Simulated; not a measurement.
A periodic structure is given below.

```xyz
4
Lattice="4.3947 0.0000 0.0000 0.0000 4.5970 0.0000 0.0000 0.0000 3.1791" Properties=species:S:1:pos:R:3 pbc="T T T"
Ti    0.0000    0.0000    0.0000
Al    0.0000    2.2985    1.5895
Ti    2.1974    2.2985    0.0000
Al    2.1974    0.0000    1.5895
```

Give a crystallographic description of this input.

Answer. The stoichiometry is TiAl. Space group: Cmmm (No. 65). Lattice: base-centred orthorhombic. With Z = 2, the cell contains 2 Ti, 2 Al. About every Ti there are eight Al in a cubic arrangement at 2.71 to 2.79 Å. Around each Al lie eight Ti in a cubic arrangement at 2.71 to 2.79 Å. Some metal-metal contacts may not be counted. The bonds build a three-dimensional framework.

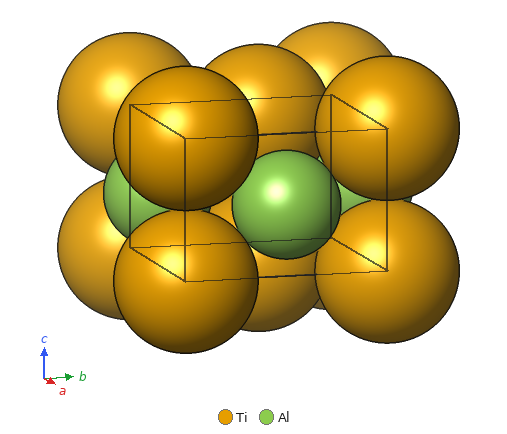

Crystal structure, space-filling style, seen slightly off an axis. The lines enclose the conventional unit cell; boundary atoms appear with their images. Colours: titanium orange, aluminium green.

Provenance: a structure listed in the Materials Project. The cell was then strained or its atoms displaced on purpose. It was run through an electronic-structure code as a DFT input.

At this level of theory the cell isn't at rest (stretched, at -6 GPa), so its distances can differ from those at equilibrium, the more so the softer the solid.

Timing: the LDA single point behind this (2 atoms in its input) took 19 s (wall time) on one thread of Intel Xeon Platinum 8259CL (Skylake/Cascade Lake), with a peak memory of 0.54 GiB. Command: `dft run input.yaml --threads 1 --pin off --max-ram 2560MiB --backend cpu --events-out ev --progress --plain --runs-dir out`. The host was shared, and the program was a development build.
